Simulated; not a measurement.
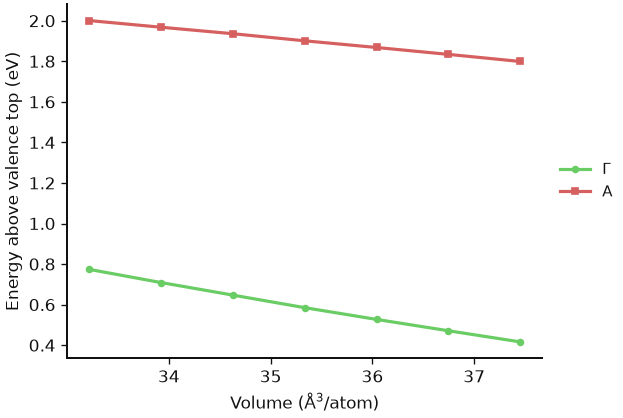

Lowest conduction level at each named k point, counted from the valence-band top at Γ.

System: wurtzite CdTe, space group P6_3mc (No. 186), 4 atoms in the cell. The cell is scaled at fixed shape and fractional positions. At 35.33 Å³/atom, a = 4.633 Å, c = 7.602 Å (hexagonal axes). Computed with an electronic-structure code: PBEsol, built-in PAW, no spin polarisation, no spin-orbit coupling, 7×7×4 k mesh, 420 eV cutoff.

How does each level move from 33.21 Å³/atom to 37.45 Å³/atom?

Γ falls by 0.35 eV and A falls by 0.20 eV.

What are the deformation potentials dE/d ln V?

Straight lines against ln V have slopes of −3.0 eV at Γ and −1.7 eV at A.

Which of these conduction levels is lowest, and does that change?

The lowest is the one at Γ, over the whole range, so among these points the gap stays direct.

The values:
| volume | Γ (eV) | A (eV) |
| --- | --- | --- |
| 33.21 Å³/atom | 0.77 | 2.00 |
| 33.92 Å³/atom | 0.71 | 1.97 |
| 34.63 Å³/atom | 0.65 | 1.94 |
| 35.33 Å³/atom | 0.58 | 1.90 |
| 36.04 Å³/atom | 0.53 | 1.87 |
| 36.75 Å³/atom | 0.47 | 1.83 |
| 37.45 Å³/atom | 0.42 | 1.80 |

Spin-orbit coupling is left out, which matters for Te. The PAW data sets were made with another functional. LDA, GGA and most meta-GGA functionals understate gaps. The usual form of CdTe is zincblende.

Wall-clock times with 4 atoms in the input: PBEsol single point (6 runs), 8.8 to 16 s each on one thread of Intel Xeon at 2.3 GHz; PBEsol band structure, 23 s on 2 threads of Intel Xeon at 2.7 GHz. The times give a sense of scale, and aren't a controlled comparison. The hosts were shared, and the program was a development build.
